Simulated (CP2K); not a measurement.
## Ni: 6 runs along one coordinate

System: Ni (2 atoms in the cell).
Method: Kohn-Sham DFT of a periodic cell, PBE, GTH-PBE with UZH-TZVP basis (short-range sets on d metals), spin-polarised (CP2K 2026.2).

The 6 runs differ only in the geometry, by an even scaling of the cell at fixed fractional positions. The structure derives from a Materials Project entry.

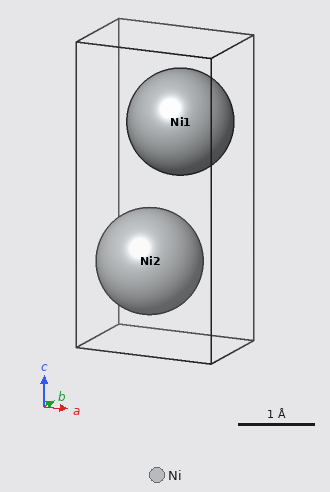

Figure 1. The structure of run 4 (spheres-only view of the cell of the calculation, seen slightly off an axis; atoms are numbered from 1 in the order of the input).

### Input of run 4
```
&GLOBAL
  PROJECT ni_eos
  RUN_TYPE ENERGY_FORCE
  PRINT_LEVEL LOW
&END GLOBAL
&FORCE_EVAL
  METHOD QS
  STRESS_TENSOR ANALYTICAL
  &DFT
    BASIS_SET_FILE_NAME BASIS_MOLOPT_UCL
    POTENTIAL_FILE_NAME GTH_POTENTIALS
    UKS T
    MULTIPLICITY 3
    WFN_RESTART_FILE_NAME previous-RESTART.kp
    &MGRID
      CUTOFF 600
      REL_CUTOFF 60
      NGRIDS 5
    &END MGRID
    &QS
      METHOD GPW
      EPS_DEFAULT 1.0E-10
    &END QS
    &KPOINTS
      SCHEME MONKHORST-PACK 12 12 7
      GAMMA_CENTERED T
      SYMMETRY T
      SYMMETRY_BACKEND SPGLIB
    &END KPOINTS
    &SCF
      SCF_GUESS RESTART
      EPS_SCF 1.0E-6
      MAX_SCF 150
      ADDED_MOS 16 18
      CHOLESKY OFF
      EPS_EIGVAL 1.0E-7
      &DIAGONALIZATION ON
        ALGORITHM STANDARD
      &END DIAGONALIZATION
      &MIXING ON
        METHOD PULAY_MIXING
        ALPHA 0.4
        BETA 1.5
        NBUFFER 6
      &END MIXING
      &SMEAR ON
        METHOD FERMI_DIRAC
        ELECTRONIC_TEMPERATURE [K] 580.226
      &END SMEAR
    &END SCF
    &XC
      &XC_FUNCTIONAL PBE
      &END XC_FUNCTIONAL
    &END XC
    &PRINT
      &KPOINTS ON
      &END KPOINTS
      &MULLIKEN ON
      &END MULLIKEN
      &MO ON
        ENERGIES T
        OCCUPATION_NUMBERS T
        &EACH
          QS_SCF 0
        &END EACH
        ADD_LAST NUMERIC
      &END MO
    &END PRINT
  &END DFT
  &SUBSYS
    &CELL
      A 2.4642354424 0.0000000000 0.0000000000
      B -1.2321177212 2.1340904941 0.0000000000
      C 0.0000000000 0.0000000000 4.0997805916
      PERIODIC XYZ
    &END CELL
    &COORD
      SCALED
      Ni  0.6666666667 0.3333333333 0.7500000000
      Ni  0.3333333333 0.6666666667 0.2500000000
    &END COORD
    &KIND Ni
      BASIS_SET TZVP-MOLOPT-SR-GTH-q18
      POTENTIAL GTH-PBE-q18
      MAGNETIZATION 1.0
    &END KIND
    &PRINT
      &ATOMIC_COORDINATES ON
      &END ATOMIC_COORDINATES
      &CELL ON
      &END CELL
    &END PRINT
  &END SUBSYS
  &PRINT
    &FORCES ON
    &END FORCES
    &STRESS_TENSOR ON
    &END STRESS_TENSOR
  &END PRINT
&END FORCE_EVAL
```

Command:
```bash
OMP_NUM_THREADS=1 cp2k.psmp -i ni_eos.inp -o ni_eos.out
```

Lattice vectors (Å) and fractional positions of run 4:
```
   2.464235    0.000000    0.000000
  -1.232118    2.134090    0.000000
   0.000000    0.000000    4.099781
Ni  0.666667  0.333333  0.750000
Ni  0.333333  0.666667  0.250000
```

Run 3 differs from it as follows:
```diff
-      A 2.4642354424 0.0000000000 0.0000000000
-      B -1.2321177212 2.1340904941 0.0000000000
-      C 0.0000000000 0.0000000000 4.0997805916
+      A 2.4315927189 0.0000000000 0.0000000000
+      B -1.2157963594 2.1058210663 0.0000000000
+      C 0.0000000000 0.0000000000 4.0454724674
```

### Results, with one run withheld

```csv
run,volume per atom (Å³),"free energy per atom, from the lowest run given (meV)",pressure (GPa)
1,9.935,74.76,24.78
2,10.146,46.24,18.57
3,10.357,?,?
4,10.780,2.27,3.74
5,10.992,0.00,−0.22
6,11.203,2.66,−3.75
```

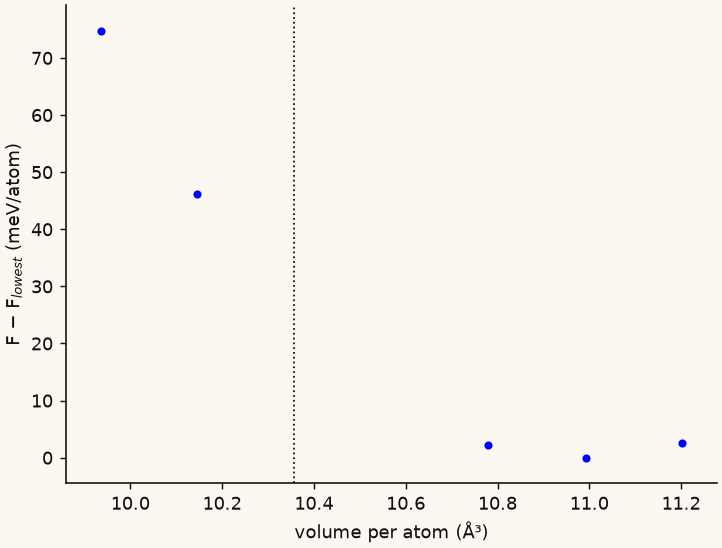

Figure 2. Free energy per atom of the runs given; the dotted line marks run 3.

Estimate the energy of run 3 from the others.

A cubic polynomial in V^(−2/3) (the Birch–Murnaghan form), fitted to the 5 runs given, misses them by at most 0.11 meV per atom. With x = V^(−2/3) − 0.20734 Å⁻², it reads F = 9.3559 + 3823.3 x + 3.8281e+05 x² − 6.1077e+05 x³ (meV per atom). At run 3 it gives 25.02 meV per atom, and the run itself gives 25.48. The slope of the fit gives a pressure −dF/dV of 13.45 GPa there, and the run prints 13.01 GPa. The two needn't agree exactly: the fit is approximate, and the printed stress carries an error of its own. The fit has its minimum at 10.982 Å³ per atom, where V d²F/dV² gives 208 GPa. Cell shape and fractional positions are held, so this is the stiffness under even scaling; the relaxed bulk modulus wasn't computed.

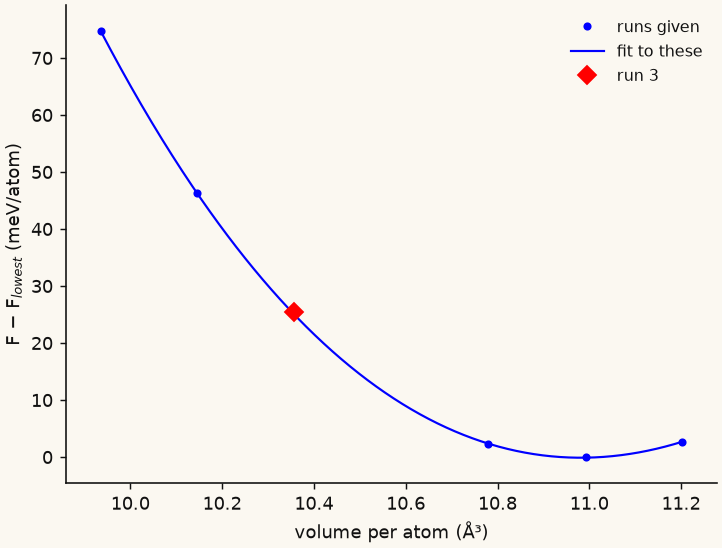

Figure 3. The fit and the withheld run.

### Some lines of the output (run 3)
```
[...]
 CELL| Volume [angstrom^3]:                                            20.714838
 CELL_REF| Volume [angstrom^3]:                                        20.714838
                        Smear method:                                FERMI_DIRAC
  Step     Update method      Time    Convergence         Total energy    Change
  Fermi energy:                                                 0.50738341212086
  Total energy:                                              -338.61850551205288
  Total energy (extrapolated to T->0):                       -338.61790557267346
 MO| E(Fermi):            0.507383 a.u.         13.806605 eV
```

Run times: 6 timed runs behind this (PBE single point; inputs of 2 atoms) needed 2.7 to 5 min of wall time each (median 4.1 min), on one thread of AMD EPYC 9R45 (Zen 5). The hosts were shared, so the times are rough.
